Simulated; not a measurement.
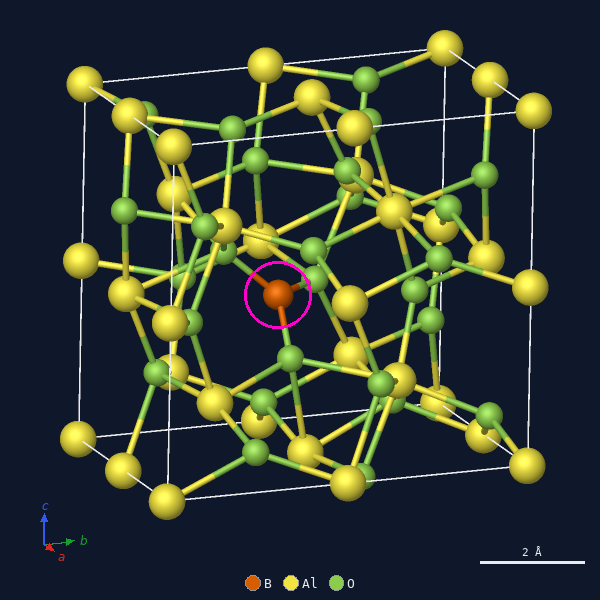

Crystal structure, ball-and-stick style, seen slightly off an axis. Thin lines show the supercell, with boundary atoms drawn in all their periodic places. The host is Al2O3, in a cell of 40 sites, and the cell is neutral. A ring marks the defect's site.

### Where does the cell differ from the host, and how?

Boron on an aluminium site (a substitutional impurity). It is bonded to three O in a trigonal planar arrangement at about 1.4 Å.

The atoms were relaxed in the host's cell with the program, DFT PBE, scalar-relativistic, plane waves, PAW.

Time and hardware: the PBE relaxation behind this (40 atoms in its input) needed 29 s of wall time on 8 threads of Arm Neoverse V1, with a peak memory of 0.79 GiB. The machine was shared, and the program was a development build.
